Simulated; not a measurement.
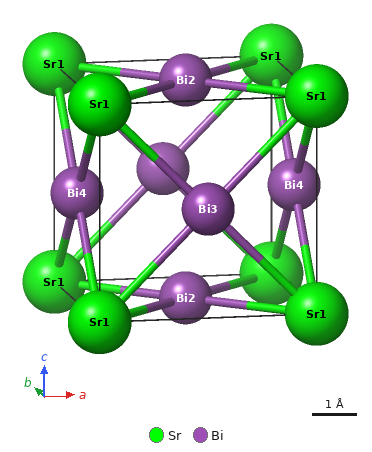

This is the input geometry for a relaxation of a crystal of SrBi3 (built on the database_221 type). A ball-and-stick model of the cell of the calculation, seen slightly off an axis.

All numbers below come from DFT PBE, scalar-relativistic, plane waves, PAW; settings changed.

Input file:
```yaml
crystal:
  lattice:
    - [5.05221907, 0.0, 0.0]
    - [0.0, 5.05221907, 0.0]
    - [0.0, 0.0, 5.05221907]
  atoms:
    - { symbol: Sr, position: [0.0, 0.0, 0.0] }
    - { symbol: Bi, position: [0.5, 0.5, 0.0] }
    - { symbol: Bi, position: [0.5, 0.0, 0.5] }
    - { symbol: Bi, position: [0.0, 0.5, 0.5] }
basis:
  ecutwfc: 420
kpoints:
  mp_grid: { grid: [10, 10, 10] }
hamiltonian:
  xc: pbe
scf:
  occupations: { method: gaussian, width: 0.1 }
output:
  forces: true
  eigenvalues: true
  stress: true
relax:
  adjacent_minimum: "off"
  f_tol: 0.001
  max_steps: 80
  cell: { stress_tol: 0.05 }
  max_displacement: 0.1
```

Run as
```bash
dft run input.yaml --threads 1 --pin off --max-ram 2560MiB --backend cpu --events-out ev --progress --plain --runs-dir out
```

### Predict the outcome.

The energy falls by 0.9 meV per atom in 2 accepted moves (3 points after the start). All forces vanish by symmetry, so only the cell relaxes. Pressure: 0.64 GPa at the start and 0.00 GPa at the end. The SCF was repeated once at an unchanged geometry on a basis and grid sized afresh for the cell, which shifted the energy by 0.1 meV per atom at most. The atoms keep their places relative to the cell (all moves are under 0.005 Å). Cell: a = b = c 5.052 → 5.077 Å (+0.5 %). Volume +1.5 %. Near-neighbour distances that change, for instance: Sr1–Bi2 3.572 → 3.590 Å. The space group stays Pm-3m (No. 221). The run took 63 s on 1 thread of Arm Neoverse V1, with other jobs on the host, peak memory 0.48 GiB.
